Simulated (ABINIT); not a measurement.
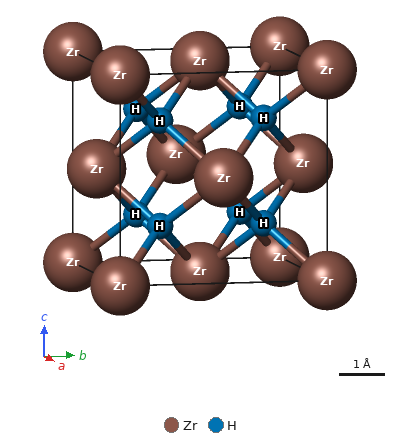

Figure 1. The structure as given in the input (ball-and-stick view of the cell 4 times as large as that of the calculation, set on its symmetry axes, seen slightly off an axis). Near neighbours in the crystal (not all of them lie inside the picture): Zr has 8 H at 2.09 Å; H has 4 Zr at 2.09 Å.

# ZrH₂: optical-spectrum calculation (part 1 of 2)

The run: optical-spectrum calculation of ZrH₂ (3 atoms in the cell). Method and program: Kohn-Sham DFT of a periodic cell, PBEsol, PseudoDojo NC SR PBEsol v0.4.1 standard, no spin polarisation (ABINIT 10.8.3).

The structure derives from a Materials Project entry.

## Log
```
.Version 10.8.3 of ABINIT
 DATASET    1 : space group Fm -3 m (#225); Bravais cF (face-center cubic)
================================================================================
 Values of the parameters that define the memory need for DATASET  1.
     intxc =       0    ionmov =       0      iscf =       7    lmnmax =       6
     lnmax =       6     mgfft =      36  mpssoang =       3    mqgrid =    3001
     natom =       3  nloc_mem =       1    nspden =       1   nspinor =       1
    nsppol =       1      nsym =      48    n1xccc =    2501    ntypat =       2
    occopt =       3   xclevel =       2
       mpw =        1642          nfft =       46656          nkpt =          28
================================================================================
================================================================================

 DATASET    2 : space group Fm -3 m (#225); Bravais cF (face-center cubic)
================================================================================
 Values of the parameters that define the memory need for DATASET  2.
     intxc =       0    ionmov =       0      iscf =      -3    lmnmax =       6
     lnmax =       6     mgfft =      36  mpssoang =       3    mqgrid =    3001
     natom =       3  nloc_mem =       1    nspden =       1   nspinor =       1
    nsppol =       1      nsym =      48    n1xccc =    2501    ntypat =       2
    occopt =       3   xclevel =       2
       mpw =        1642          nfft =       46656          nkpt =          28
================================================================================
================================================================================

 DATASET    3 : space group Fm -3 m (#225); Bravais cF (face-center cubic)
================================================================================
 Values of the parameters that define the memory need for DATASET  3.
     intxc =       0    ionmov =       0      iscf =       7    lmnmax =       6
     lnmax =       6     mgfft =      36  mpssoang =       3    mqgrid =    3001
     natom =       3  nloc_mem =       1    nspden =       1   nspinor =       1
    nsppol =       1      nsym =      48    n1xccc =    2501    ntypat =       2
    occopt =       3   xclevel =       2
       mpw =        1642          nfft =       46656          nkpt =          28
================================================================================
================================================================================

--------------------------------------------------------------------------------
------------- Echo of variables that govern the present computation ------------
--------------------------------------------------------------------------------
 -outvars: echo values of preprocessed input variables --------
            acell      1.8897261259E+00  1.8897261259E+00  1.8897261259E+00 Bohr
              amu      9.12240000E+01  1.00794000E+00
             ecut      3.20000000E+01 Hartree
           getden1          0
           getden2          1
           getden3          0
           getwfk1          0
           getwfk2          0
           getwfk3          2
             iscf1          7
             iscf2         -3
             iscf3          7
              ixc     -116133
           jdtset        1    2    3
         kptrlatt        6   -6    6     -6    6    6     -6   -6    6
          kptrlen      5.46333051E+01
            natom           3
            nband1         11
            nband2         19
            nband3         15
           nbdbuf1          0
           nbdbuf2          4
           nbdbuf3          0
           ndtset           3
            ngfft          36      36      36
             nkpt          28
            nstep1         80
            nstep2        120
            nstep3         80
             nsym          48
           ntypat           2
           occopt           3
        optdriver1          0
        optdriver2          0
        optdriver3          8
           prtden1          1
           prtden2          0
           prtden3          1
        prtebands           0
           prteig           0
           prtevk1          0
           prtevk2          0
           prtevk3          1
            prtwf1          0
            prtwf2          1
            prtwf3          1
            rprim      0.0000000000E+00  2.4092250000E+00  2.4092250000E+00
                       2.4092250000E+00  0.0000000000E+00  2.4092250000E+00
                       2.4092250000E+00  2.4092250000E+00  0.0000000000E+00
           shiftk      5.00000000E-01  5.00000000E-01  5.00000000E-01
          spgroup         225
           tolvrs1     1.00000000E-12
           tolvrs2     0.00000000E+00
           tolvrs3     0.00000000E+00
           tolwfr1     0.00000000E+00
           tolwfr2     1.00000000E-12
           tolwfr3     0.00000000E+00
           tsmear      1.83746611E-03 Hartree
            typat      1  2  2
         wfk_task1          0
         wfk_task2          0
         wfk_task3          7
           xangst      0.0000000000E+00  0.0000000000E+00  0.0000000000E+00
                       1.2046125000E+00  1.2046125000E+00  1.2046125000E+00
                       3.6138375000E+00  3.6138375000E+00  3.6138375000E+00
            xcart      0.0000000000E+00  0.0000000000E+00  0.0000000000E+00
                       2.2763877128E+00  2.2763877128E+00  2.2763877128E+00
                       6.8291631385E+00  6.8291631385E+00  6.8291631385E+00
             xred      0.0000000000E+00  0.0000000000E+00  0.0000000000E+00
                       2.5000000000E-01  2.5000000000E-01  2.5000000000E-01
                       7.5000000000E-01  7.5000000000E-01  7.5000000000E-01
            znucl       40.00000    1.00000

================================================================================

 chkinp: Checking input parameters for consistency, jdtset=   1.

 chkinp: Checking input parameters for consistency, jdtset=   2.

 chkinp: Checking input parameters for consistency, jdtset=   3.

================================================================================
== DATASET  1 ==================================================================

--- !DatasetInfo
iteration_state: {dtset: 1, }
dimensions: {natom: 3, nkpt: 28, mband: 11, nsppol: 1, nspinor: 1, nspden: 1, mpw: 1642, }
cutoff_energies: {ecut:  32.0, pawecutdg:  -1.0, }
electrons: {nelect:   1.40000000E+01, charge:   0.00000000E+00, occopt:   3.00000000E+00, tsmear:   1.83746611E-03, }
meta: {optdriver: 0, ionmov: 0, optcell: 0, iscf: 7, paral_kgb: 0, }
...

 Real(R)+Recip(G) space primitive vectors, cartesian coordinates (Bohr,Bohr^-1):
 R(1)=  0.0000000  4.5527754  4.5527754  G(1)= -0.1098231  0.1098231  0.1098231
 R(2)=  4.5527754  0.0000000  4.5527754  G(2)=  0.1098231 -0.1098231  0.1098231
 R(3)=  4.5527754  4.5527754  0.0000000  G(3)=  0.1098231  0.1098231 -0.1098231
 Unit cell volume ucvol=  1.8873771E+02 bohr^3
 Angles (23,13,12)=  6.00000000E+01  6.00000000E+01  6.00000000E+01 degrees

 getcut: wavevector=  0.0000  0.0000  0.0000  ngfft=  36  36  36
         ecut(hartree)=     32.000   => boxcut(ratio)=   2.19569

--- Pseudopotential description ------------------------------------------------
- pspini: atom type   1  psp file is ./Zr.upf
  40.00000  12.00000  180301                  znucl, zion, pspdat
12 -116133 2 -1 1604                          pspcod,pspxc,lmax,lloc,mmax
     nproj     2     2     2

- pspini: atom type   2  psp file is ./H.upf
   1.00000   1.00000  180301                  znucl, zion, pspdat
12 -116133 1 -1 1180                          pspcod,pspxc,lmax,lloc,mmax
     nproj     2     1     0

   2.74388983E+02                                ecore*ucvol(ha*bohr**3)
--------------------------------------------------------------------------------

================================================================================

--- !BeginCycle
iteration_state: {dtset: 1, }
solver: {iscf: 7, nstep: 80, nline: 4, wfoptalg: 0, }
tolerances: {tolvrs: 1.00E-12, }
...

     iter   Etot(hartree)      deltaE(h)  residm     vres2
 ETOT  1  -51.784784361448    -5.178E+01 1.237E-01 1.083E+02
 ETOT  2  -51.814732711964    -2.995E-02 2.514E-02 1.173E+01
 ETOT  3  -51.816672833028    -1.940E-03 1.647E-03 1.388E-02
 ETOT  4  -51.816675582447    -2.749E-06 1.259E-03 6.159E-04
 ETOT  5  -51.816675634759    -5.231E-08 2.119E-04 2.020E-06
 ETOT  6  -51.816675634986    -2.274E-10 1.539E-04 2.033E-08
 ETOT  7  -51.816675634991    -4.825E-12 2.555E-05 5.262E-11
 ETOT  8  -51.816675634990     7.745E-13 1.773E-05 8.895E-14

 At SCF step    8       vres2   =  8.89E-14 < tolvrs=  1.00E-12 =>converged.

 Cartesian components of stress tensor (hartree/bohr^3)
  sigma(1 1)=  1.58335213E-04  sigma(3 2)=  0.00000000E+00
  sigma(2 2)=  1.58335213E-04  sigma(3 1)=  0.00000000E+00
  sigma(3 3)=  1.58335213E-04  sigma(2 1)=  0.00000000E+00

--- !ResultsGS
iteration_state: {dtset: 1, }
comment   : Summary of ground state results
lattice_vectors:
- [  0.0000000,   4.5527754,   4.5527754, ]
- [  4.5527754,   0.0000000,   4.5527754, ]
- [  4.5527754,   4.5527754,   0.0000000, ]
lattice_lengths: [   6.43860,    6.43860,    6.43860, ]
lattice_angles: [ 60.000,  60.000,  60.000, ] # degrees, (23, 13, 12)
lattice_volume:   1.8873771E+02
convergence: {deltae:  7.745E-13, res2:  8.895E-14, residm:  1.773E-05, diffor: null, }
etotal    :  -5.18166756E+01
entropy   :   0.00000000E+00
fermie    :   3.61945826E-01
cartesian_stress_tensor: # hartree/bohr^3
- [  1.58335213E-04,   0.00000000E+00,   0.00000000E+00, ]
- [  0.00000000E+00,   1.58335213E-04,   0.00000000E+00, ]
- [  0.00000000E+00,   0.00000000E+00,   1.58335213E-04, ]
pressure_GPa:  -4.6584E+00
xred      :
- [  0.0000E+00,   0.0000E+00,   0.0000E+00, Zr]
- [  2.5000E-01,   2.5000E-01,   2.5000E-01,  H]
- [  7.5000E-01,   7.5000E-01,   7.5000E-01,  H]
cartesian_forces: # hartree/bohr
- [ -0.00000000E+00,  -0.00000000E+00,  -0.00000000E+00, ]
- [ -0.00000000E+00,  -0.00000000E+00,  -0.00000000E+00, ]
- [ -0.00000000E+00,  -0.00000000E+00,  -0.00000000E+00, ]
force_length_stats: {min:   0.00000000E+00, max:   0.00000000E+00, mean:   0.00000000E+00, }
...

 Integrated electronic density in atomic spheres:
 ------------------------------------------------
 Atom  Sphere_radius  Integrated_density
    1        2.00000          8.41913442
    2        2.00000          1.65201754
    3        2.00000          1.65201754
================================================================================

 ----iterations are completed or convergence reached----

 Mean square residual over all n,k,spin=   76.453E-09; max=  17.733E-06
 reduced coordinates (array xred) for    3 atoms
       0.000000000000      0.000000000000      0.000000000000
       0.250000000000      0.250000000000      0.250000000000
       0.750000000000      0.750000000000      0.750000000000
 rms dE/dt=  0.0000E+00; max dE/dt=  0.0000E+00; dE/dt below (all hartree)
    1       0.000000000000      0.000000000000      0.000000000000
    2       0.000000000000      0.000000000000      0.000000000000
    3       0.000000000000      0.000000000000      0.000000000000

 cartesian coordinates (angstrom) at end:
    1      0.00000000000000     0.00000000000000     0.00000000000000
    2      1.20461250000000     1.20461250000000     1.20461250000000
    3      3.61383750000000     3.61383750000000     3.61383750000000
```

Cost: the ABINIT run behind this (3 atoms in its input) took 40 s of wall time on one thread of Arm Neoverse V2. The host was shared with other jobs.
